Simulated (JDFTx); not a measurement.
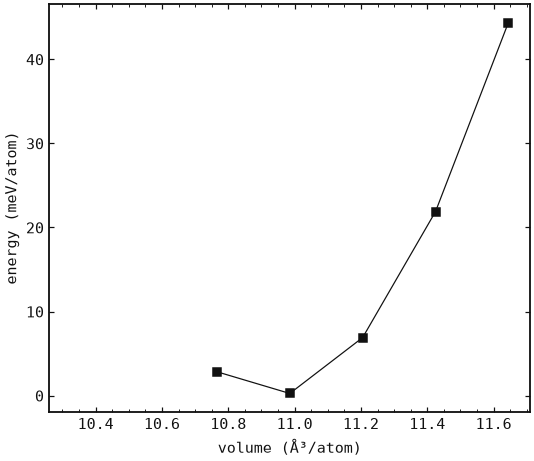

The figure shows the energy against volume for TaC, space group Fm-3m (No. 225).

Cell as given: a = 3.144 Å, b = 3.144 Å, c = 3.144 Å, α = 60.00°, β = 60.00°, γ = 60.00°; 2 atoms.

How it was computed, with JDFTx 1.7.0 (patched build): plane-wave DFT, no spin polarisation; energies at scaled volumes of the given cell, shape and fractions fixed, counted from the fit's minimum, third-order Birch-Murnaghan fit. Level: PBEsol.

k mesh 10×10×10; occupations Fermi–Dirac; smearing width 0.05 eV; potentials PseudoDojo SR PBEsol 0.4.1 standard; wave cutoff 1116 eV; density cutoff 8925 eV.

The points at volume 10.33 Å³/atom and 10.55 Å³/atom are left out of the plot. What values does the calculation give there?

```
volume (Å³/atom)  energy (meV/atom)
           10.33              39.89
           10.55              15.67
```
